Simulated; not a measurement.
Start from this file.

```xyz
9
Lattice="3.0178 0.0000 0.0000 -1.5089 2.6135 0.0000 0.0000 0.0000 31.0760" Properties=species:S:1:pos:R:3 pbc="T T T"
N     1.5089    0.8712    7.5000
N     0.0000    0.0000   11.1258
W     1.5089    0.8712   12.1655
N     0.0000    1.7423   13.2052
N     1.5089    0.8712   16.8311
W     0.0000    1.7423   17.8708
N     0.0000    0.0000   18.9105
N     0.0000    1.7423   22.5363
W     0.0000    0.0000   23.5760
```

**Summarise the structure in words.**

The formula is WN$_{2}$. The cell comprises 3 formula units: 3 W, 6 N. W takes three kinds of site: 1c with six N in a distorted octahedral arrangement at 2.03 Å; 1b with six N in a distorted octahedral arrangement at 2.03 Å; 1a with three N in a trigonal pyramidal arrangement at 2.03 Å. Some metal-metal contacts may not be counted. The numbers of neighbours within bonding distance are N 0 to 3 (mean 2.5). Some metal-metal contacts may not be counted. The contacts within bonding distance build WN2 and WN layers parallel to (001); some N atoms stand without bonds in the drawing.

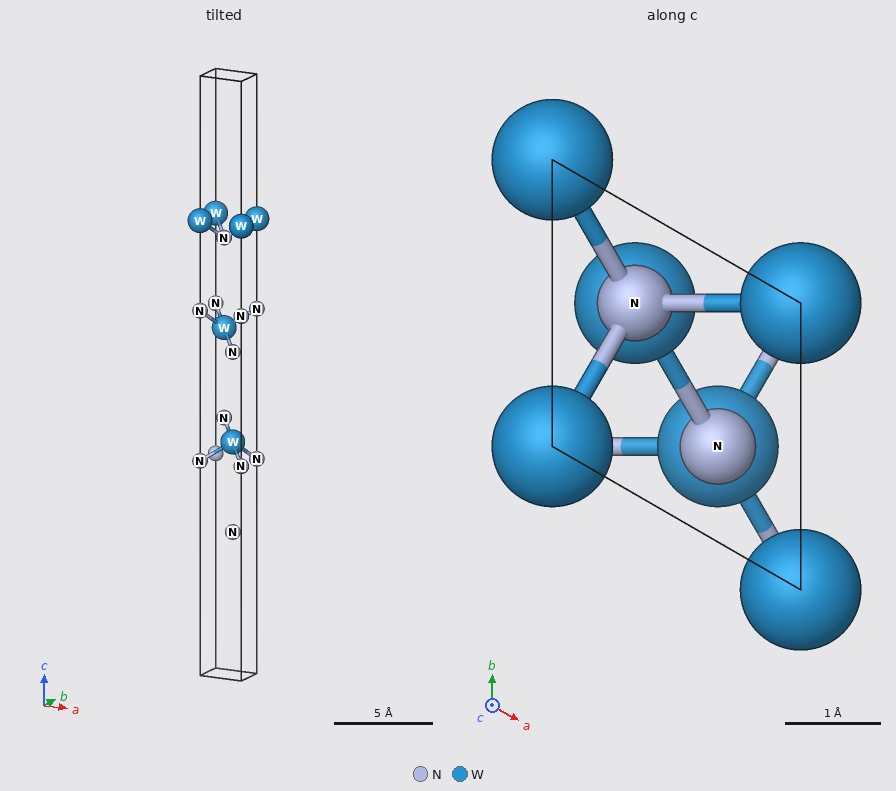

The figure gives a ball-and-stick picture of the atoms, viewed slightly off an axis and along the c axis. The frame is the simulation cell; atoms at its boundary are shown with their periodic copies.

The initial geometry was a structure based on an entry of the Crystallography Open Database, from which, or from its relaxed cell, a slab was cut. Earlier steps of the study, as a rule a relaxation of our own, may have changed the cell and positions, so they can lie some per cent off the listed ones. An electronic-structure calculation with the program was run on it.

At this level of theory the run's own cell isn't at rest (forces up to 1.6 eV/Å), so its distances can differ from those at equilibrium, the more so the softer the solid.

Cost: the PBE single point behind this (9 atoms in its input) took 20 s on one thread of virtual AMD Turin (Zen 5), with a peak memory of 0.53 GiB. The command was `dft run input.yaml --threads 1 --pin off --max-ram 2560MiB --backend cpu --events-out ev --progress --plain --runs-dir out`. The host was shared with other jobs. The program was a development build.
